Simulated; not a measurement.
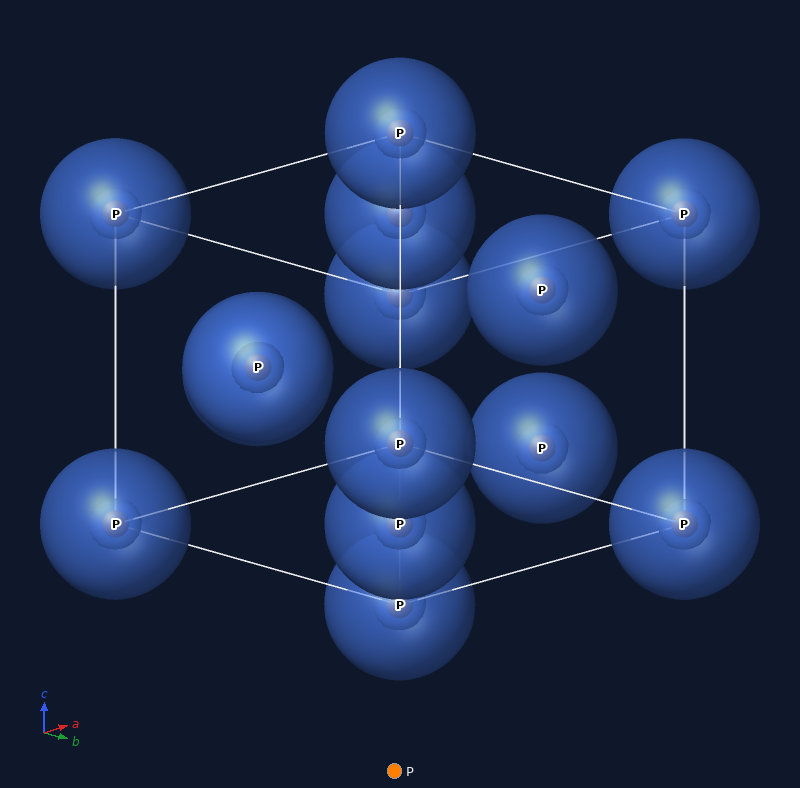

The picture shows: P. Isosurface of the ELF at 0.7 (blue), seen at an oblique angle. Only the valence region is drawn (cores and ρ < 0.01 e/Å³ removed).

Space group P4/nmm; a cell that goes back to a database of computed crystals (as listed there, or changed since), not necessarily the ambient phase; spin-polarised.

Computed with DFT PBEsol, scalar-relativistic, plane waves, PAW.

In a PAW calculation such maps are meaningful between the atoms, not at the nuclei.

Q: Describe the localisation domains.

A: At this value the surface marks out four regions wrapped around P (the valence shell of each), counted in one cell of 4 atoms. Any copies at cell faces, edges or corners count once. Profiles from the grid:

Q: How are the moments arranged in this solution?

A: Parallel moments (a ferromagnetic arrangement) in this solution; site moments P: +2.9 μB (×4) in one cell of 4 atoms.

Q: Does the calculation give a band gap?

A: It is gapped, with a Kohn–Sham gap of 2.2 eV on the k-point mesh, an upper bound to the gap of this method.

Timing: the PBEsol single point behind this (4 atoms in its input) took 38 s on one thread of Arm Neoverse V2, with a peak memory of 0.89 GiB. Launch command: `dft run input.yaml --threads 1 --pin off --max-ram 2560MiB --backend cpu --events-out ev --progress --plain --runs-dir out`. The host was shared, and the program was a development build.
